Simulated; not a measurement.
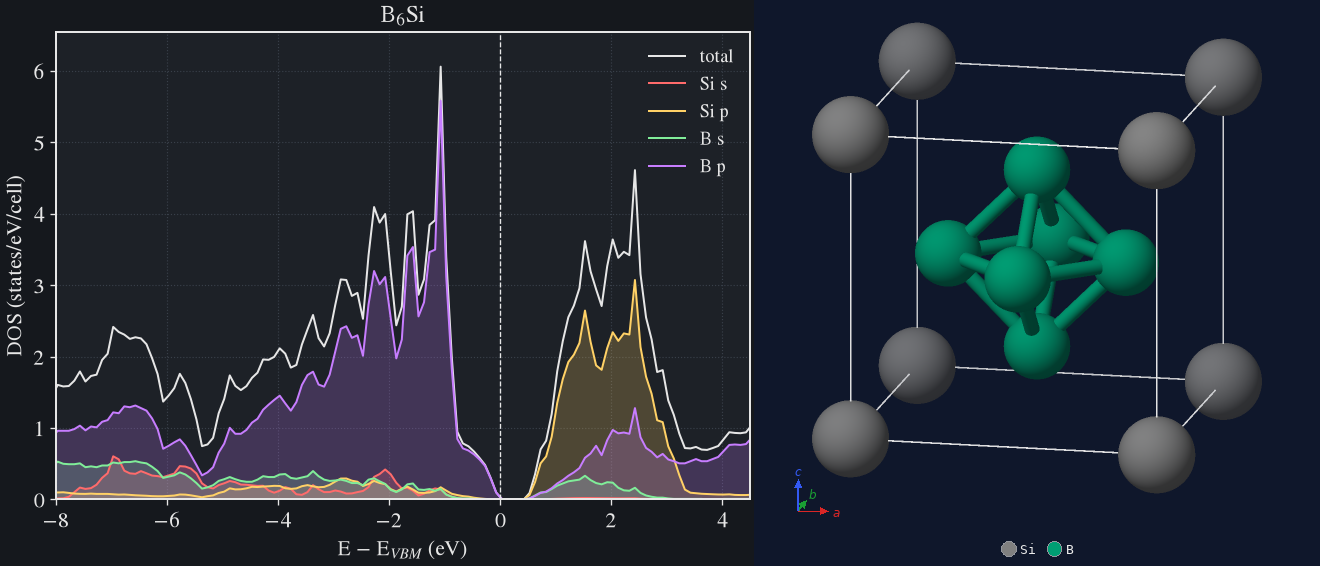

Density of states, beside the structure. Energies are counted from the top of the valence band. The partial curves are projected on Löwdin-orthogonalised atomic shells.

Structure: B6Si, space group Pm-3m, 7 atoms in the cell; cubic a = 4.130 Å.

Method: revPBE, built-in PAW, no spin polarisation, no spin-orbit coupling, 7×7×7 k mesh in the self-consistent step, 420 eV cutoff, Fermi-Dirac smearing of 0.05 eV.

Q: Is there a gap at the Fermi level, and how wide?

A: There is a gap; over the k points computed it is 0.49 eV.

Q: Which states form the band edges?

A: By projected weight, the top eV of the valence band is B p almost alone; the bottom eV of the conduction band is Si p (75 %) and B p (13 %).

Q: Where is the tallest peak in the window, and which states make it?

A: The tallest peak in the window is at −1.1 eV; by projected weight it is B p almost alone.

The density of states comes from the program's own step for it, whose mesh and broadening can differ from those of the self-consistent step. Odd divisions of the mesh miss points on the zone boundary, where band edges often lie, so the gap on the mesh can be too wide. Forces of over 1 eV/Å show positions far from the minimum, so gaps and moduli don't describe the material at rest. The PAW data sets were made with another functional. LDA, GGA and most meta-GGA functionals understate gaps. The cell is at 6 GPa in this functional.

Time and hardware: the run behind this (7 atoms in its input) took 2.6 s on 4 threads of Arm Neoverse V1, with a peak memory of 0.35 GiB. Command: `dft run input.yaml --threads 4 --pin off --max-ram 11264MiB --backend cpu --events-out ev --progress --plain --runs-dir out`. The host was shared, so the time is rough. The program was a development build.
